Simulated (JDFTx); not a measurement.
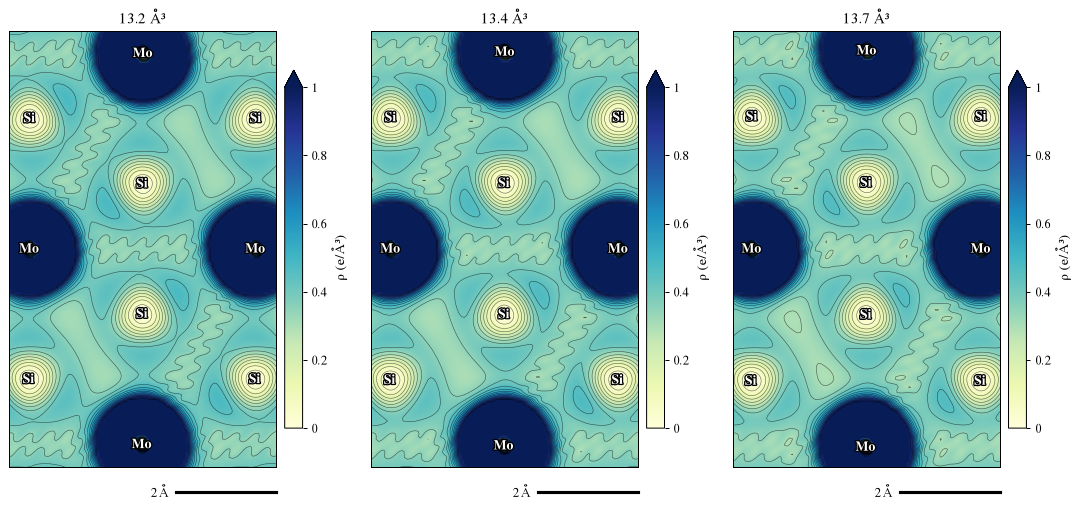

Si2Mo. The valence charge density (pseudo) of cells scaled evenly to different volumes (given per atom above each panel), on the (001) plane of each (indices in the axes of the cell below), at one length scale and on one colour scale.

Computed with Kohn-Sham DFT of a periodic cell, PBEsol, PseudoDojo-SR-PBEsol-0.4.1-standard in JDFTx 1.7.0 (patched build).

Core electrons are replaced by pseudopotentials, and the valence fields are smoothed inside the atomic spheres.

The largest cell:

```
Mo Si
1.0
    -1.63138    1.63138    4.00759
     1.63138   -1.63138    4.00759
     1.63138    1.63138   -4.00759
Mo Si
1 2
Direct
  0.00000 0.00000 0.00000
  0.66700 0.66700 0.00000
  0.33300 0.33300 0.00000
```

| volume (Å³/atom) | Si–Mo contact in the plane (Å) | ρ at its midpoint (e/Å³) | pressure (GPa) | 
| --- | --- | --- | --- |
| 13.15 | 2.598 | 0.412 | 1.7 | 
| 13.42 | 2.616 | 0.401 | −2.7 | 
| 13.68 | 2.633 | 0.391 | −6.7 | 
| 13.95 | 2.650 | ? | ? | 
| 14.22 | 2.667 | 0.372 | −13.5 | 

Q: What values belong in the row with question marks?

A: Over the known rows ln ρ falls by 1.48 per Å of Si–Mo distance (a least-squares line), which gives 0.381 e/Å³ at 2.650 Å; the calculation gives 0.381 e/Å³. For the pressure, a straight line in volume between the neighbouring rows gives −10.1 GPa; the calculation gives −10.3.

Run times: 5 timed runs behind this (PBEsol equation of state; inputs of 3 atoms) took 15 to 17 min of wall time each (median 16 min), on one thread of Arm Neoverse V1. Launch command: `jdftx -c 1 -i Si2Mo.in -o Si2Mo.out`. The hosts were shared, so the times are rough.
